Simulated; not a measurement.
```
B N
1.0
     1.66118    1.66118    0.00000
    -1.66118    1.66118    0.00000
     0.00000    0.00000    4.31907
B N
2 2
Direct
  0.00000 0.00000 0.00000
  0.50000 0.50000 0.50000
  0.00000 0.50000 0.25000
  0.50000 0.00000 0.75000
```

Space group I-4m2; a cell that goes back to a database of computed crystals (as listed there, or changed since), not necessarily the ambient phase.

Computed with an electronic-structure code, DFT PBE, scalar-relativistic, plane waves, PAW.

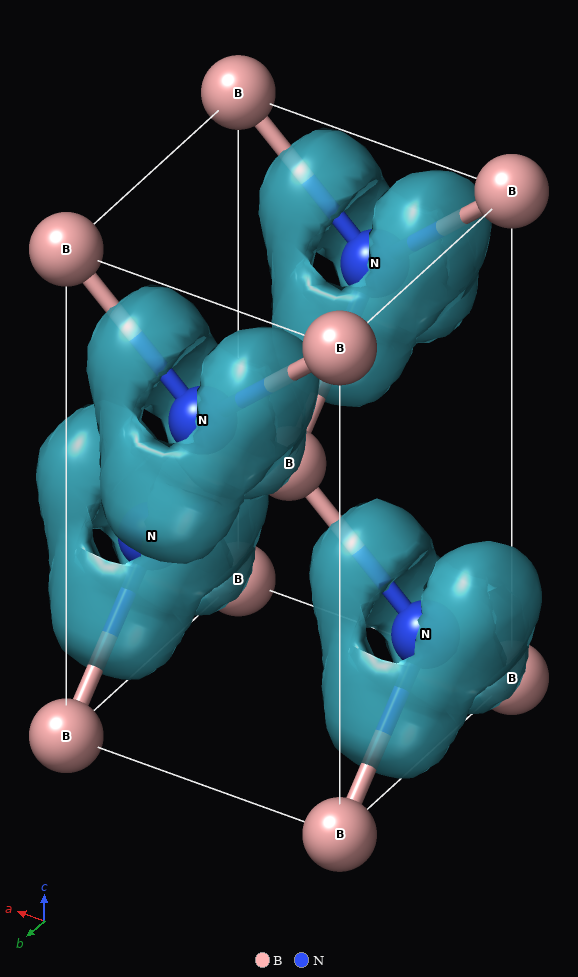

BN. Isosurface of the ELF at 0.75 (cyan), seen at an oblique angle. Only the valence region is drawn (cores and ρ < 0.01 e/Å³ removed). Sticks mark near contacts.

Core electrons are frozen (PAW), and the valence fields are smoothed inside the atomic spheres.

**Where are the electrons localised?**

At this value the surface marks out two regions on N in which the atom's valence shell and bonds are merged, counted in one cell of 4 atoms. Regions shared between cells count once.

Values along some short contacts:
B–N (1.60 Å): the ELF peaks at about 0.90 between the atoms; a shared but strongly polarised pair.

A run of the PBE single point behind this (2 atoms in its input) needed 2.5 s of wall time on one thread of Intel Xeon Platinum 8259CL (Skylake/Cascade Lake), with a peak memory of 0.35 GiB. The host was shared, so the time is rough. The program was a development build.
